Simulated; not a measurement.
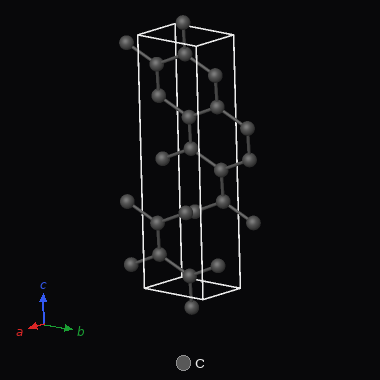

Three computed energy maps of cells of C. The picture above is the structure of the first map.

Map 1

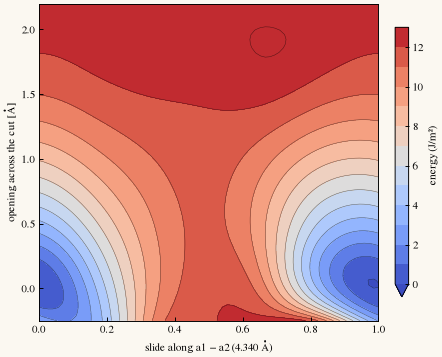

C (R-3m, No. 166; 10 atoms in the cell). 
- Rigid slide and opening across a plane, one cut a cell; the plane is (0 1 2) of the conventional cell.
- First axis: slide along a1 − a2 (4.340 Å). Second axis: opening across the cut.
- Nothing is relaxed (rigid halves).
- The scan uses a 6 × 5 grid.
- Points are written as (first, second).
- Energies are in J/m², from the lowest grid point.
- 8 points of the grid have a gap on the k-mesh.
- Theory: DFT PBEsol+D3(BJ), scalar-relativistic, plane waves, PAW. Settings: cutoff 520 eV, k-mesh 8×11×3 in the order of the run's cell vectors, gaussian smearing 0.05 eV, no spin polarisation.

Drawn: filled contours. Between grid points the surface is interpolated.

Map 2

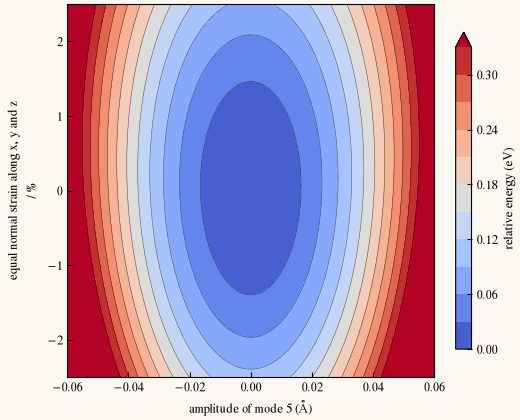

C (R-3m, No. 166; 2 atoms in the cell). The energy is mapped over a normal mode and a strain (zone-centre modes of the 2-atom cell of this scan) (x along [1 0 0], y along [1 2 0], z along [0 0 1] of the conventional cell). First axis: amplitude of mode 5 (1585 cm⁻¹), largest displacement in the unstrained cell. Second axis: equal normal strain along x, y and z. Nothing is relaxed (the pattern is fixed in fractional coordinates). Grid: 7 × 7 points; 28 points were computed and 21 follow by symmetry. Points are written as (first, second). Energies: eV per cell, counted from the lowest grid point. Theory: DFT PBEsol+D3(BJ), scalar-relativistic, plane waves, PAW. Settings: cutoff 520 eV, k-mesh 15×15×15, gaussian smearing 0.05 eV, no spin polarisation.

Drawn: filled contours, one colour for all values above the top of the scale. Between grid points the surface is interpolated.

Map 3

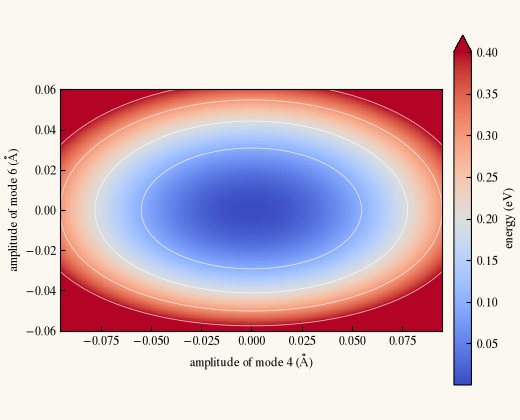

C (R-3m, No. 166; 2 atoms in the cell). The energy is mapped over two normal modes frozen in (zone-centre modes of the 2-atom cell of this scan). First axis: amplitude of mode 4 (866 cm⁻¹), largest displacement. Second axis: amplitude of mode 6 (1585 cm⁻¹), largest displacement. Nothing is relaxed (the cell and all other modes fixed). The grid has 7 × 7 points. Points are written as (first, second). Energies: eV per cell, counted from the lowest grid point. The band gap closes in part of the range. Level of theory: DFT PBEsol+D3(BJ), scalar-relativistic, plane waves, PAW. Settings: cutoff 520 eV, k-mesh 15×15×15, gaussian smearing 0.05 eV, no spin polarisation.

The picture shows a smooth colour map with a few white contour lines, one colour for all values above the top of the scale. Between grid points the surface is interpolated.

What does each map show?

Answer. Map 1: The lowest grid point is at (0.000, 0.00 Å). It is the only kind of minimum in the scanned range. The highest grid point, (0.500, 2.20 Å), lies 12.7 J/m² above the lowest. On the interpolated surface the easiest way out of the lowest well to its copy in the next cell or period passes a barrier of about 11 J/m².
Map 2: The lowest grid point is at (0.00 Å, 0.00 %). It is the only kind of minimum in the scanned range. The highest grid point, (−0.06 Å, −2.50 %), lies 0.553 eV above the lowest.
Map 3: The lowest grid point is at (0.000 Å, 0.00 Å). It is the only kind of minimum in the scanned range. The highest grid point, (0.095 Å, −0.06 Å), lies 0.704 eV above the lowest.

Maps 1, 2, 3 start from a relaxed reference structure. Do they show a way to lower its energy?

Answer. No. In each of them the reference is the lowest point, within the accuracy of the grid, so it is stable against the distortions scanned (other distortions weren't tried).

PAW datasets: the set soft_1.

Time and hardware: 3 timed runs behind this (inputs of 2 to 10 atoms) needed 7.6 to 19 min of wall time each, on 1 to 2 threads of AMD EPYC 7R43 (Zen 3) or Arm Neoverse N1. Launch command of the longest: `dft run input.yaml --threads 2 --pin off --max-ram 4096MiB --backend cpu --events-out ev --progress --plain --runs-dir out`. The hosts were shared with other jobs. The program was a development build.
